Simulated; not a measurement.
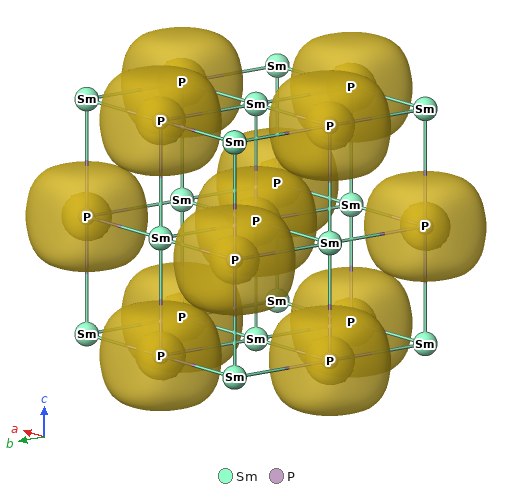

The picture shows: SmP. Isosurface of the electron localisation function at 0.6 (yellow), seen at an oblique angle. Only the valence region is drawn (cores and ρ < 0.01 e/Å³ removed). Sticks mark near contacts.

Space group Fm-3m; computed without spin polarisation; no Hubbard U on the f states and no spin–orbit coupling.

The calculation used DFT PBE, scalar-relativistic, plane waves, PAW; 4f electrons in the core of a trivalent norm-conserving potential.

Core electrons are replaced by pseudopotentials, and the valence fields are smoothed inside the atomic spheres.

```cif
data_structure
_symmetry_space_group_name_H-M 'P 1'
_symmetry_Int_Tables_number 1
_cell_length_a 5.7976
_cell_length_b 5.7976
_cell_length_c 5.7976
_cell_angle_alpha 90.000
_cell_angle_beta 90.000
_cell_angle_gamma 90.000
_cell_volume 194.87
loop_
_atom_site_label
_atom_site_type_symbol
_atom_site_fract_x
_atom_site_fract_y
_atom_site_fract_z
_atom_site_occupancy
Sm1 Sm 0.00000 0.00000 0.00000 1
Sm2 Sm 0.50000 0.50000 0.00000 1
Sm3 Sm 0.50000 0.00000 0.50000 1
Sm4 Sm 0.00000 0.50000 0.50000 1
P1 P 0.50000 0.00000 0.00000 1
P2 P 0.00000 0.50000 0.00000 1
P3 P 0.00000 0.00000 0.50000 1
P4 P 0.50000 0.50000 0.50000 1
```

**Identify the bonds, lone pairs and shells in this picture.**

The ELF exceeds this value in four regions wrapped around P (the valence shell of each), counted in one cell of 8 atoms. Regions shared between cells count once. Profiles from the grid: Sm–P (2.90 Å): the ELF peaks at about 0.85 in the valence shell of P, 0.9 Å from its nucleus, and drops to about 0.20 between the two atoms.

**Does the calculation make it a metal, or give it a gap?**

It is gapless in this calculation (a metal or semimetal).

Cost: the PBE cell relaxation behind this (2 atoms in its input) took 22 s on one thread of Intel Xeon Platinum 8488C (Sapphire Rapids), with a peak memory of 0.46 GiB. The command was `dft run input.yaml --threads 1 --pin off --max-ram 2816MiB --backend cpu --events-out ev --progress --plain --runs-dir out`. The host was shared, so the time is rough. The program was a development build.
